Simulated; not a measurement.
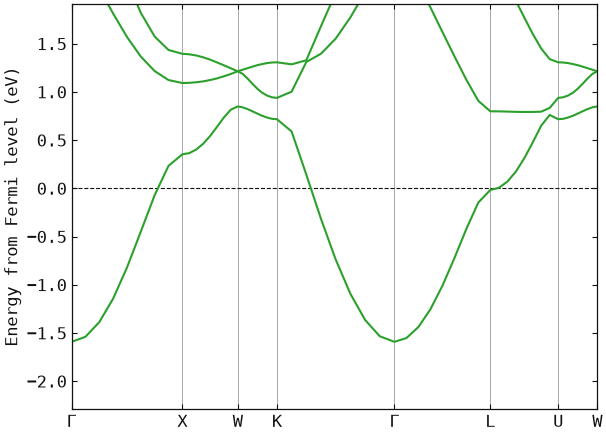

Band structure. Energies are counted from the Fermi level. The path runs straight from each named point to the next.

Question: Which Bravais lattice do the labels of the path belong to?

Answer: A face-centred cubic lattice: the path Γ–X–W–K–Γ–L–U–W runs through the special points of its Brillouin zone.

System: fcc Cs, space group Fm-3m, 1 atom in the primitive cell.

```cif
data_structure
_symmetry_space_group_name_H-M 'P 1'
_symmetry_Int_Tables_number 1
_cell_length_a 5.5838
_cell_length_b 5.5838
_cell_length_c 5.5838
_cell_angle_alpha 60.000
_cell_angle_beta 60.000
_cell_angle_gamma 60.000
_cell_volume 123.10
loop_
_atom_site_label
_atom_site_type_symbol
_atom_site_fract_x
_atom_site_fract_y
_atom_site_fract_z
_atom_site_occupancy
Cs1 Cs 0.00000 0.00000 0.00000 1
```

Level of theory: LDA, all-electron LAPW, no spin polarisation, no spin-orbit coupling, 6×6×6 k mesh, Fermi-Dirac smearing of 0.05 eV.

Question: Metal, semiconductor or insulator?

Answer: A metal: 1 band crosses the Fermi level along this path.

Spin-orbit coupling is left out, which matters for Cs. This isn't the form of Cs at room conditions, which is bcc. Bands are joined in order of energy, so crossings between the computed points show as kinks or gaps.

Timing: the LDA band structure behind this needed 2.3 s on one thread of Arm Neoverse V1, with a peak memory of 0.19 GiB. Launch command: `dft run input.yaml --threads 1 --pin off --max-ram 3072MiB --backend cpu --events-out ev --progress --plain --runs-dir out`. The host was shared, and the program was a development build.
